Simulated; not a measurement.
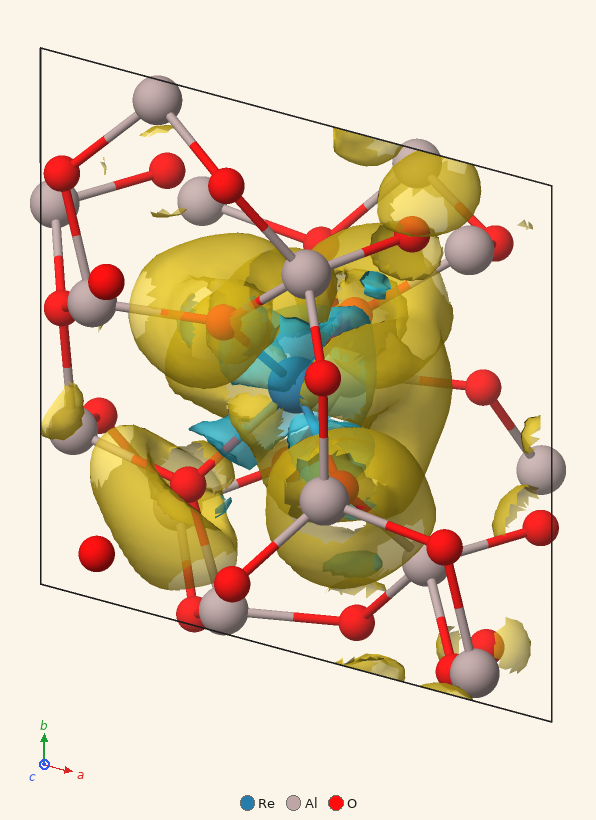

Figure 1: Re on an aluminium site in Al2O3 (40-site supercell, charge +1 at the neutral defect's positions). Change of density from the neutral defect, for each electron removed, positive where density is lost: yellow surfaces at +0.008 and cyan ones at −0.008 1/Å³, in the supercell (defect at the centre) seen along the c axis (the regions close to the nuclei are left out). Cores are masked to 0.9 Å (Re), 0.8 Å (Al) and 0.6 Å (O).

Host space group Cmc2_1; k mesh 2×2×2, Gaussian smearing of 0.05 eV; spin-polarised; the charge is compensated by a uniform background, with no correction for the cell's size. The Re atom has relaxed 0.4 Å away from where it was put; distances are from its end position. The host cell comes from a database of computed structures, not from a measurement. Periodic copies of the defect are only 7.4 Å apart, so its states may overlap. The defect started at one place with small seeded moments; other sites and spin states weren't tried.

Level of theory: DFT PBE, scalar-relativistic, plane waves, PAW.

In a PAW calculation such maps are meaningful between the atoms, not at the nuclei.

**Does the defect hold the charge?**

The map is the change of the whole density, so it holds the host's screening as well as the carrier: about 55 % of it stands above the even share that like atoms far from the site hold, and about 55 % lies on the five atoms within 2.2 Å of the site, out of 40. The largest shares are on the Re atom at the site (20 %), one O atom 1.8 Å from the site (10 %), two O atoms 2.0 Å from the site (15 % together) and one O atom 2.1 Å from the site (10 %).
- Shares are sums over atomic cells sized by the Bader volumes.
- The moment goes from 0.0 to 1.0 μB.
- The moment changes by about one μB, so the electron removed is of one spin; this alone doesn't say whether it belongs to the defect or to a host band.

Run times: 2.8 min (charged defect), 6.4 s (perfect supercell) and 2.9 min (neutral defect), on 4 threads of Arm Neoverse V1, with other jobs on the host.
